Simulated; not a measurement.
Consider Hf2Ni.

Space group I4/mcm; spin-polarised.

```
CELL_PARAMETERS angstrom
6.40500 0.00000 0.00000
0.00000 6.40500 0.00000
0.00000 0.00000 5.25200
ATOMIC_POSITIONS crystal
Hf 0.16300 0.66300 0.00000
Hf 0.66300 0.16300 0.50000
Hf 0.33700 0.16300 0.00000
Hf 0.83700 0.66300 0.50000
Hf 0.83700 0.33700 0.00000
Hf 0.33700 0.83700 0.50000
Hf 0.16300 0.33700 0.50000
Hf 0.66300 0.83700 0.00000
Ni 0.00000 0.00000 0.25000
Ni 0.50000 0.50000 0.75000
Ni 0.00000 0.00000 0.75000
Ni 0.50000 0.50000 0.25000
```

Computed with DFT r2SCAN, scalar-relativistic, plane waves, PAW.

Question: Which states lie at the band edges, or at the Fermi level if it is a metal?

Answer: The calculation finds no gap at the Fermi level. The states at the Fermi level: Hf 5d (80 %) and Ni 3d (15 %) by Löwdin projection on a minimal orbital set; in space Hf about 70 % and Ni about 30 %.

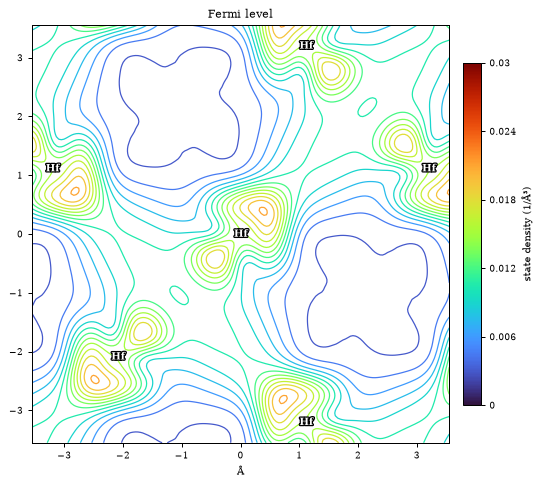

Computed densities of these states (window −0.25 to +0.25 eV about the Fermi level) on the (001) plane of the conventional cell.

Core electrons are frozen (PAW), so the fields are smoothed inside the atomic spheres.

Of two timed runs behind this (inputs of 6 atoms), the shorter took 6.3 min of wall time and the longer 8.3 min, on 2 threads of Arm Neoverse N1. Launch command: `dft run input.yaml --threads 2 --pin off --max-ram 4096MiB --backend cpu --events-out ev --progress --plain --runs-dir out`. The hosts were shared with other jobs. The program was a development build.
